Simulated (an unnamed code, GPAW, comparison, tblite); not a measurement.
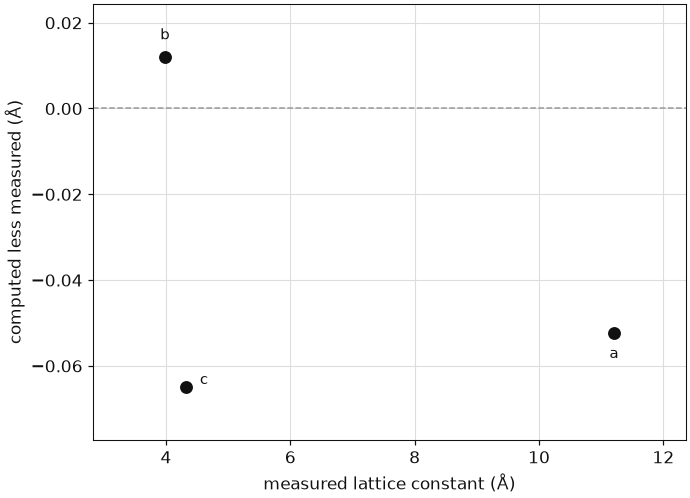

The picture above shows the comparison of calculated and measured values of the lattice constant for SnS (orthorhombic layered), space group Pnma (No. 62). The deviations are plotted against the measured values.

Calculation (unnamed code): density functional and related methods for the ideal system with static nuclei, beside a published experiment.

method PBE+D3(BJ); wave cutoff 420 eV; k mesh 4x8x6.

The measurement: powder XRD, Rietveld refinement; powder.

**How well does the calculation follow the measurement?**

The mean deviation, computed less measured, is −0.04 Å and the mean absolute deviation 0.04 Å.

**Which value is missed most?**

The largest miss is that of c: 4.26 computed against 4.32 Å measured.

Notes kept with the whole set of runs made for this paper; some concern runs or levels that aren't shown here:
- values of PBEsol for dielectric response are left out as unreliable at these settings
- Levels with a program named in square brackets are cheap methods (force fields, semi-empirical and tight-binding models, small bases), run as shipped; force fields were fitted by their makers to measured properties of such substances, so their agreement is no prediction.
- The r2SCAN run 'dielectric' ended as timeout.
- The G0W0 gaps come from finite sums over empty bands, soft PAW datasets and a coarse mesh; such runs are often more than 5 % from the converged G0W0 value.
- Functionals with unscreened exact exchange ran on a coarse mesh, on which their gaps converge slowly.
- Levels not marked +SOC leave out spin-orbit coupling, which matters for the bands of elements this heavy.
- Finished on this crystal but giving none of the quantities compared: G0W0 on PBE, PBEsol+SOC.
- A G0W0 on PBE run 'gw' ended as timeout; a repeat with other settings finished and is the one used.
- A PBE+SOC run 'band edges over the zone' ended as timeout; a repeat with other settings finished and is the one used.

Time and hardware: 14 of the runs behind this needed 3.8 s to 4.9 min of wall time each (median 52 s), on 1 to 8 threads of various AMD EPYC, Arm Neoverse and Intel Xeon processors. For example: PBE band structure in the unnamed code, 4.5 s on 8 threads; r2SCAN single point in the unnamed code, 4.8 s on 8 threads; r2SCAN relaxation in the unnamed code, 26 s on 8 threads; PBEsol cell relaxation in the unnamed code, 30 s on 4 threads; PBE cell relaxation in the unnamed code, 50 s on 4 threads; PBE+D3(BJ) cell relaxation in the unnamed code, 65 s on 4 threads. Each time covers all that its run computed. The hosts were shared, and the unnamed code was a development build.
